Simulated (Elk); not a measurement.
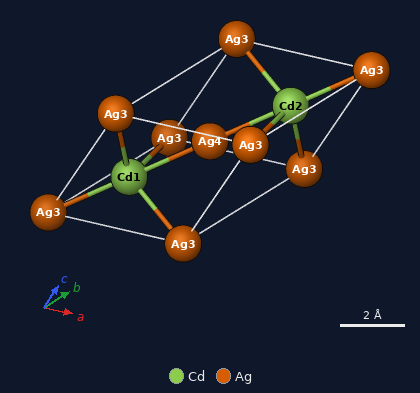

Figure 1. The structure as given in the input (ball-and-stick view of the cell of the calculation, seen at an oblique angle; atoms are numbered from 1 in the order of the input). An atom can appear more than once, as a periodic image. Near neighbours in the periodic cell (some may lie outside the picture): Cd has 8 Ag at 2.88 Å; Ag has 8 Cd at 2.88 Å.

CdAg: density-of-states calculation

- system: CdAg (Pm-3m, 4 atoms in the cell)
- method: DFT, PBEsol, all-electron APW+lo, core hole, Dirac cores, scalar-relativistic bands, no spin polarisation (Elk 11.2.3 (patched build))

The structure derives from an entry of the Crystallography Open Database. It belongs to a series of runs on one base structure; here: hole of 0.5 electron in 3d5/2 of atom 3 (Ag).

Standard output:
```
┌─────────────────────────────────┐
│ Elk code version 11.2.3 started │
└─────────────────────────────────┘

Info(readinput): the functional depends on the density's gradient
 twice the muffin-tin radial points are taken where nrmtscf is not given

┌──────────────────┐
│ Current task : 0 │
└──────────────────┘

Warning(gndstate): core states of species 1 leak from the muffin-tin :   0.2717270124E-03

┌───────────────────┐
│ Current task : 10 │
└───────────────────┘

Info(writedos):
 Total density of states written to TDOS.OUT

 Partial density of states written to PDOS_Sss_Aaaaa.OUT
 for all species and atoms

 Spin-quantisation axis :    0.000000000       0.000000000       1.000000000

 Eigenvalues of a random matrix symmetrised with the site
 symmetries in the Yₗₘ basis written to ELMIREP.OUT for all
 species and atoms. Degenerate eigenvalues correspond to
 irreducible representations of each site symmetry group

 Interstitial density of states written to IDOS.OUT

 Fermi energy is at zero in plots

 DOS units are states/Hartree/unit cell

┌──────────────────┐
│ Elk code stopped │
└──────────────────┘
```

INFO.OUT (set-up, first and last loops):
```
┌─────────────────────────┐
│ Elk code version 11.2.3 │
└─────────────────────────┘

All units are atomic (Hartree, Bohr, etc.)

┌─────────────────────────────────────────────────┐
│ Ground-state run starting from atomic densities │
└─────────────────────────────────────────────────┘

Lattice vectors :
   0.000000000       6.292787995       6.292787995
   6.292787995       0.000000000       6.292787995
   6.292787995       6.292787995       0.000000000

Reciprocal lattice vectors :
 -0.4992370085      0.4992370085      0.4992370085
  0.4992370085     -0.4992370085      0.4992370085
  0.4992370085      0.4992370085     -0.4992370085

Unit cell volume      :    498.3784985
Brillouin zone volume :   0.4977145166

Muffin-tin inner radius fraction :   0.1000000000E-01

Nuclei treated as point charges

Species : 1 (Cd)
 parameters loaded from : Cd.in
 name : cadmium
 nuclear charge    :   -48.00000000
 electronic charge :    48.00000000
 atomic mass :    204912.7176
 muffin-tin radius :    2.580000000
 number of radial points in muffin-tin :    897
 inner part over the whole radius :   0.9895696599E-02
 number on inner part of muffin-tin    :    645
 approximate nuclear radius :   0.8708852602E-04
 number of mesh points to nuclear radius :    335
 atomic positions (lattice), magnetic fields (Cartesian) :
  1 :   0.25000000  0.25000000  0.25000000    0.00000000  0.00000000  0.00000000
  2 :  -0.25000000 -0.25000000 -0.25000000    0.00000000  0.00000000  0.00000000

Species : 2 (Ag_h1)
 parameters loaded from : Ag_h1.in
 name : silver
 nuclear charge    :   -47.00000000
 electronic charge :    47.00000000
 atomic mass :    196631.6998
 muffin-tin radius :    2.580000000
 number of radial points in muffin-tin :    897
 inner part over the whole radius :   0.9925039028E-02
 number on inner part of muffin-tin    :    645
 approximate nuclear radius :   0.8648227117E-04
 number of mesh points to nuclear radius :    334
 atomic positions (lattice), magnetic fields (Cartesian) :
  1 :   0.00000000  0.00000000  0.00000000    0.00000000  0.00000000  0.00000000

Species : 3 (Ag)
 parameters loaded from : Ag.in
 name : silver
 nuclear charge    :   -47.00000000
 electronic charge :    47.00000000
 atomic mass :    196631.6998
 muffin-tin radius :    2.580000000
 number of radial points in muffin-tin :    897
 inner part over the whole radius :   0.9925039028E-02
 number on inner part of muffin-tin    :    645
 approximate nuclear radius :   0.8648227117E-04
 number of mesh points to nuclear radius :    334
 atomic positions (lattice), magnetic fields (Cartesian) :
  1 :   0.50000000  0.50000000  0.50000000    0.00000000  0.00000000  0.00000000

Total number of atoms per unit cell :    4
Total muffin-tin volume :    287.7449554
 ratio of muffin-tin to unit cell volume :   0.5773622985

Spin treatment :
 spin-unpolarised

Number of Bravais lattice symmetries :   48
Number of crystal symmetries         :   48
Crystal has inversion symmetry
Real symmetric eigensolver will be used

k-point grid :      7     7     7
k-point offset :    0.000000000       0.000000000       0.000000000
k-point set is reduced with full crystal symmetry group
Total number of k-points :       20

Muffin-tin radius times maximum |G+k| :    7.000000000
 using average radius
Maximum |G+k| for APW functions       :    2.713178295
Maximum (1/2)|G+k|²                   :    3.680668229
Maximum |G| for potential and density :    12.00000000
Constant for pseudocharge density :    8
 order of it for each species :   15  15  15
 order of it for pair densities of each species (exact exchange by exxq0 0: 15) :   10  10  10
Radial integration step length :    4

G-vector grid sizes :     35    35    35
Number of G-vectors :    14361

Maximum angular momentum used for
 APW functions            :    8
 outer part of muffin-tin :    6
 inner part of muffin-tin :    3

Total nuclear charge    :   -190.0000000
Total core charge       :    115.5000000
Total valence charge    :    74.50000000
Total excess charge     :    0.000000000
Total electronic charge :    190.0000000

Effective Wigner radius, rₛ :   0.8555374580

Number of empty states         :     40
Total number of valence states :     78
Total number of core states    :    116

Third-order local-orbitals added for an l without core states : T
Total number of local-orbitals :     70

Exchange-correlation functional :     22     0     0
 PBEsol, Phys. Rev. Lett. 100, 136406 (2008)
 gradient requirement :    1
 generalised gradient approximation (GGA)

Smearing type :    3
 Fermi-Dirac
Smearing width :   0.3000000000E-02
Effective electronic temperature (K) :    947.3250744

Mixing type :    3
 Broyden mixing, J. Phys. A: Math. Gen. 17, L317 (1984)

Kohn-Sham potential initialised from atomic data

┌──────────────────────────────┐
│ Self-consistent loop started │
└──────────────────────────────┘

┌─────────────────┐
│ Loop number : 1 │
└─────────────────┘

Energies :
 Fermi                       :     0.14441202916370
 sum of occupied eigenvalues :     -13102.658576327
 electron kinetic            :      22829.884640760
 core electron kinetic       :      22065.018581677
 Coulomb                     :     -44043.575857913
 Coulomb potential           :     -35154.358458089
 nuclear-nuclear             :     -2609.8223298673
 electron-nuclear            :     -47792.181324037
 Hartree                     :      6358.4277959912
 Madelung                    :     -26466.396628868
 xc potential                :     -778.18475899906
 exchange                    :     -585.17295874280
 correlation                 :     -11.527368892803
 electron entropic           :    -0.66707594142489E-03
 total energy                :     -21810.392211864

Charges :
 core                        :    115.5000000
 valence                     :    74.50000000
 interstitial                :    5.225295401
 muffin-tins (core leakage)
  species : 1 (Cd)
   atom 1                    :    46.63618652     (  0.2879805252E-03)
   atom 2                    :    46.63618652     (  0.2879805252E-03)
  species : 2 (Ag_h1)
   atom 1                    :    45.73494834     ( -0.1131025947E-05)
  species : 3 (Ag)
   atom 1                    :    45.76738323     ( -0.1151009311E-05)
 total in muffin-tins        :    184.7747046
 total calculated charge     :    189.9985795
 total charge                :    190.0000000
 error                       :   0.1420486601E-02

┌─────────────────┐
│ Loop number : 2 │
└─────────────────┘

Energies :
 Fermi                       :     0.14521723540430
 sum of occupied eigenvalues :     -13102.707201917
 electron kinetic            :      22830.013774837
 core electron kinetic       :      22064.961912893
 Coulomb                     :     -44043.909982572
 Coulomb potential           :     -35154.145782370
 nuclear-nuclear             :     -2609.8223298673
 electron-nuclear            :     -47793.064182648
 Hartree                     :      6358.9765299437
 Madelung                    :     -26466.837091387
 xc potential                :     -778.57519438413
 exchange                    :     -585.19474023940
 correlation                 :     -11.527567928218
 electron entropic           :    -0.66541044710044E-03
 total energy                :     -21810.619181313

Charges :
 core                        :    115.5000000
 valence                     :    74.50000000
 interstitial                :    5.217610979
 muffin-tins (core leakage)
  species : 1 (Cd)
   atom 1                    :    46.63605575     (  0.2876524269E-03)
   atom 2                    :    46.63605575     (  0.2876524269E-03)
  species : 2 (Ag_h1)
   atom 1                    :    45.73648329     ( -0.1131025691E-05)
  species : 3 (Ag)
   atom 1                    :    45.77379424     ( -0.1151011748E-05)
 total in muffin-tins        :    184.7823890
 total calculated charge     :    189.9985808
 total charge                :    190.0000000
 error                       :   0.1419208634E-02

RMS change in Kohn-Sham potential (target) :   0.1061444208     (  0.1000000000E-05)
Absolute change in total energy (target)   :   0.2269694487     (  0.1000000000E-04)

[... loops left out ...]

┌──────────────────┐
│ Loop number : 16 │
└──────────────────┘

Energies :
 Fermi                       :     0.25641767173403
 sum of occupied eigenvalues :     -13088.558796869
 electron kinetic            :      22842.082914782
 core electron kinetic       :      22065.540679173
 Coulomb                     :     -44054.402569833
 Coulomb potential           :     -35145.258980880
 nuclear-nuclear             :     -2609.8223298673
 electron-nuclear            :     -47823.056300522
 Hartree                     :      6378.4760605562
 Madelung                    :     -26481.773079393
 xc potential                :     -785.38273077091
 exchange                    :     -585.96267087798
 correlation                 :     -11.534990199300
 electron entropic           :    -0.60901543827524E-03
 total energy                :     -21809.817925143

Charges :
 core                        :    115.5000000
 valence                     :    74.50000000
 interstitial                :    4.925285318
 muffin-tins (core leakage)
  species : 1 (Cd)
   atom 1                    :    46.66470183     (  0.2717270143E-03)
   atom 2                    :    46.66470183     (  0.2717270143E-03)
  species : 2 (Ag_h1)
   atom 1                    :    45.80844095     ( -0.1131059140E-05)
  species : 3 (Ag)
   atom 1                    :    45.93687006     ( -0.1151075608E-05)
 total in muffin-tins        :    185.0747147
 total calculated charge     :    189.9986395
 total charge                :    190.0000000
 error                       :   0.1360526770E-02

RMS change in Kohn-Sham potential (target) :   0.2396140578E-07 (  0.1000000000E-05)
Absolute change in total energy (target)   :   0.1125597919E-05 (  0.1000000000E-04)

Convergence targets achieved

┌──────────────────┐
│ Loop number : 17 │
└──────────────────┘

Energies :
 Fermi                       :     0.25641767266159
 sum of occupied eigenvalues :     -13088.558798102
 electron kinetic            :      22842.082912769
 core electron kinetic       :      22065.540676778
 Coulomb                     :     -44054.402569190
 Coulomb potential           :     -35145.258981254
 nuclear-nuclear             :     -2609.8223298673
 electron-nuclear            :     -47823.056299804
 Hartree                     :      6378.4760604820
 Madelung                    :     -26481.773078563
 xc potential                :     -785.38272961695
 exchange                    :     -585.96267086525
 correlation                 :     -11.534990198192
 electron entropic           :    -0.60901541438101E-03
 total energy                :     -21809.817926500

Charges :
 core                        :    115.5000000
 valence                     :    74.50000000
 interstitial                :    4.925285292
 muffin-tins (core leakage)
  species : 1 (Cd)
   atom 1                    :    46.66470185     (  0.2717270124E-03)
   atom 2                    :    46.66470185     (  0.2717270124E-03)
  species : 2 (Ag_h1)
   atom 1                    :    45.80844096     ( -0.1131058220E-05)
  species : 3 (Ag)
   atom 1                    :    45.93687006     ( -0.1151075992E-05)
 total in muffin-tins        :    185.0747147
 total calculated charge     :    189.9986395
 total charge                :    190.0000000
 error                       :   0.1360526598E-02

┌──────────────────────────────┐
│ Self-consistent loop stopped │
└──────────────────────────────┘

Warning : core states of species 1 leak from the muffin-tin :   0.2717270124E-03

Wrote STATE.OUT
```

File EVALCORE.OUT:
```
Species :    1 (Cd), atom :    1
 n =  1, l =  0, k =  1 :   -973.3356615
 n =  2, l =  0, k =  1 :   -144.1738419
 n =  2, l =  1, k =  1 :   -134.2141026
 n =  2, l =  1, k =  2 :   -127.1468299
 n =  3, l =  0, k =  1 :   -26.57317284
 n =  3, l =  1, k =  1 :   -22.58179351
 n =  3, l =  1, k =  2 :   -21.31954975
 n =  3, l =  2, k =  2 :   -14.25038709
 n =  3, l =  2, k =  3 :   -13.99376195
 n =  4, l =  0, k =  1 :   -3.526723436

Species :    1 (Cd), atom :    2
 n =  1, l =  0, k =  1 :   -973.3356615
 n =  2, l =  0, k =  1 :   -144.1738419
 n =  2, l =  1, k =  1 :   -134.2141026
 n =  2, l =  1, k =  2 :   -127.1468299
 n =  3, l =  0, k =  1 :   -26.57317284
 n =  3, l =  1, k =  1 :   -22.58179351
 n =  3, l =  1, k =  2 :   -21.31954975
 n =  3, l =  2, k =  2 :   -14.25038709
 n =  3, l =  2, k =  3 :   -13.99376195
 n =  4, l =  0, k =  1 :   -3.526723436

Species :    2 (Ag_h1), atom :    1
 n =  1, l =  0, k =  1 :   -930.1278755
 n =  2, l =  0, k =  1 :   -137.2051480
 n =  2, l =  1, k =  1 :   -127.5486078
 n =  2, l =  1, k =  2 :   -121.1102648
 n =  3, l =  0, k =  1 :   -25.20020280
 n =  3, l =  1, k =  1 :   -21.36715034
 n =  3, l =  1, k =  2 :   -20.21937974
 n =  3, l =  2, k =  2 :   -13.44898047
 n =  3, l =  2, k =  3 :   -13.21657835

Species :    3 (Ag), atom :    1
 n =  1, l =  0, k =  1 :   -929.4924971
 n =  2, l =  0, k =  1 :   -136.5468692
 n =  2, l =  1, k =  1 :   -126.8885353
 n =  2, l =  1, k =  2 :   -120.4505627
 n =  3, l =  0, k =  1 :   -24.74914028
 n =  3, l =  1, k =  1 :   -20.90718490
 n =  3, l =  1, k =  2 :   -19.77080238
 n =  3, l =  2, k =  2 :   -12.96379843
 n =  3, l =  2, k =  3 :   -12.73482640
```

File LINENGY.OUT:
```
Species : 1 (Cd), atom : 1
 APW functions :
  l = 0, energy derivative = 0 :   0.1500000000
  l = 1, energy derivative = 0 :   0.1500000000
  l = 2, energy derivative = 0 :   0.1500000000
  l = 3, energy derivative = 0 :   0.1500000000
  l = 4, energy derivative = 0 :   0.1500000000
  l = 5, energy derivative = 0 :   0.1500000000
  l = 6, energy derivative = 0 :   0.1500000000
  l = 7, energy derivative = 0 :   0.1500000000
  l = 8, energy derivative = 0 :   0.1500000000
 local-orbital functions :
  l.o. = 1, l = 0, energy derivative = 0 :   0.1500000000
  l.o. = 1, l = 0, energy derivative = 1 :   0.1500000000
  l.o. = 2, l = 1, energy derivative = 0 :   0.1500000000
  l.o. = 2, l = 1, energy derivative = 1 :   0.1500000000
  l.o. = 3, l = 2, energy derivative = 0 :   0.1500000000
  l.o. = 3, l = 2, energy derivative = 1 :   0.1500000000
  l.o. = 4, l = 1, energy derivative = 0 :   0.1500000000
  l.o. = 4, l = 1, energy derivative = 0 :   -2.096259720
  l.o. = 5, l = 2, energy derivative = 0 :   0.1500000000
  l.o. = 5, l = 2, energy derivative = 0 :  -0.5742942623E-01

Species : 1 (Cd), atom : 2
 APW functions :
  l = 0, energy derivative = 0 :   0.1500000000
  l = 1, energy derivative = 0 :   0.1500000000
  l = 2, energy derivative = 0 :   0.1500000000
  l = 3, energy derivative = 0 :   0.1500000000
  l = 4, energy derivative = 0 :   0.1500000000
  l = 5, energy derivative = 0 :   0.1500000000
  l = 6, energy derivative = 0 :   0.1500000000
  l = 7, energy derivative = 0 :   0.1500000000
  l = 8, energy derivative = 0 :   0.1500000000
 local-orbital functions :
  l.o. = 1, l = 0, energy derivative = 0 :   0.1500000000
  l.o. = 1, l = 0, energy derivative = 1 :   0.1500000000
  l.o. = 2, l = 1, energy derivative = 0 :   0.1500000000
  l.o. = 2, l = 1, energy derivative = 1 :   0.1500000000
  l.o. = 3, l = 2, energy derivative = 0 :   0.1500000000
  l.o. = 3, l = 2, energy derivative = 1 :   0.1500000000
  l.o. = 4, l = 1, energy derivative = 0 :   0.1500000000
  l.o. = 4, l = 1, energy derivative = 0 :   -2.096259720
  l.o. = 5, l = 2, energy derivative = 0 :   0.1500000000
  l.o. = 5, l = 2, energy derivative = 0 :  -0.5742942623E-01

Species : 2 (Ag_h1), atom : 1
 APW functions :
  l = 0, energy derivative = 0 :   0.1500000000
  l = 1, energy derivative = 0 :   0.1500000000
  l = 2, energy derivative = 0 :   0.1500000000
  l = 3, energy derivative = 0 :   0.1500000000
  l = 4, energy derivative = 0 :   0.1500000000
  l = 5, energy derivative = 0 :   0.1500000000
  l = 6, energy derivative = 0 :   0.1500000000
  l = 7, energy derivative = 0 :   0.1500000000
  l = 8, energy derivative = 0 :   0.1500000000
 local-orbital functions :
  l.o. = 1, l = 0, energy derivative = 0 :   0.1500000000
  l.o. = 1, l = 0, energy derivative = 1 :   0.1500000000
  l.o. = 2, l = 1, energy derivative = 0 :   0.1500000000
  l.o. = 2, l = 1, energy derivative = 1 :   0.1500000000
  l.o. = 3, l = 2, energy derivative = 0 :   0.1500000000
  l.o. = 3, l = 2, energy derivative = 1 :   0.1500000000
  l.o. = 4, l = 0, energy derivative = 0 :   0.1500000000
  l.o. = 4, l = 0, energy derivative = 0 :   -3.270597991
  l.o. = 5, l = 1, energy derivative = 0 :   0.1500000000
  l.o. = 5, l = 1, energy derivative = 0 :   -1.913081609
  l.o. = 6, l = 2, energy derivative = 0 :   0.1500000000
  l.o. = 6, l = 2, energy derivative = 0 :   0.2223273754E-01

Species : 3 (Ag), atom : 1
 APW functions :
  l = 0, energy derivative = 0 :   0.1500000000
  l = 1, energy derivative = 0 :   0.1500000000
  l = 2, energy derivative = 0 :   0.1500000000
  l = 3, energy derivative = 0 :   0.1500000000
  l = 4, energy derivative = 0 :   0.1500000000
  l = 5, energy derivative = 0 :   0.1500000000
  l = 6, energy derivative = 0 :   0.1500000000
  l = 7, energy derivative = 0 :   0.1500000000
  l = 8, energy derivative = 0 :   0.1500000000
 local-orbital functions :
  l.o. = 1, l = 0, energy derivative = 0 :   0.1500000000
  l.o. = 1, l = 0, energy derivative = 1 :   0.1500000000
  l.o. = 2, l = 1, energy derivative = 0 :   0.1500000000
  l.o. = 2, l = 1, energy derivative = 1 :   0.1500000000
  l.o. = 3, l = 2, energy derivative = 0 :   0.1500000000
  l.o. = 3, l = 2, energy derivative = 1 :   0.1500000000
  l.o. = 4, l = 0, energy derivative = 0 :   0.1500000000
  l.o. = 4, l = 0, energy derivative = 0 :   -3.143889934
  l.o. = 5, l = 1, energy derivative = 0 :   0.1500000000
  l.o. = 5, l = 1, energy derivative = 0 :   -1.802114368
  l.o. = 6, l = 2, energy derivative = 0 :   0.1500000000
  l.o. = 6, l = 2, energy derivative = 0 :   0.1008343322
```

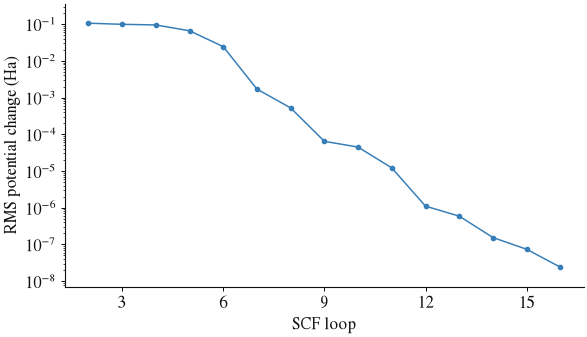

Figure 2. Convergence of the self-consistent field: RMS potential change against the SCF loop. The residual falls at every step.

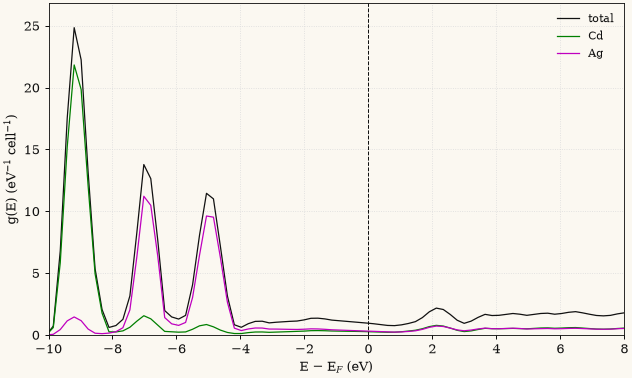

Figure 3. Density of states (resolved by atom and angular momentum inside the muffin-tin spheres), with energies from the Fermi level.

The run was set up as follows.

Input file (elk.in):
```
tasks
  0
  10

xctype
  22

rgkmax
  7.0

gmaxvr
  12.0

lmaxapw
  8

lmaxo
  6

lmaxi
  3

nrmtscf
  1.5

nempty
  10

epspot
  1e-06

epsengy
  1e-05

maxscl
  120

lradstp
  4

swidth
  0.003

sppath
  './'

avec
  0.00000000000 6.29278799500 6.29278799500
  6.29278799500 0.00000000000 6.29278799500
  6.29278799500 6.29278799500 0.00000000000

atoms
  3
  'Cd.in'
  2
  0.250000000000 0.250000000000 0.250000000000   0.000 0.000 0.000
  0.750000000000 0.750000000000 0.750000000000   0.000 0.000 0.000
  'Ag_h1.in'
  1
  0.000000000000 0.000000000000 0.000000000000   0.000 0.000 0.000
  'Ag.in'
  1
  0.500000000000 0.500000000000 0.500000000000   0.000 0.000 0.000

ngridk
  7 7 7

wplot
  150 100 1
  -0.45 0.75
```

Launch command:
```bash
OMP_NUM_THREADS=1 elk
```

Results in brief:

| quantity | value |
| --- | --- |
| outcome | converged |
| space group (tolerance 0.01 Å) | Pm-3m (221) |
| total energy | −21809.817926 hartree |
| Fermi energy | 0.256418 hartree |
| hardware | 1 thread of Arm Neoverse V1, 24 GiB of memory available, shared host |
| wall time | 39 s |
| peak memory | 0.08 GiB |

Notes:

The program warns: core states of species 1 leak from the muffin-tin.
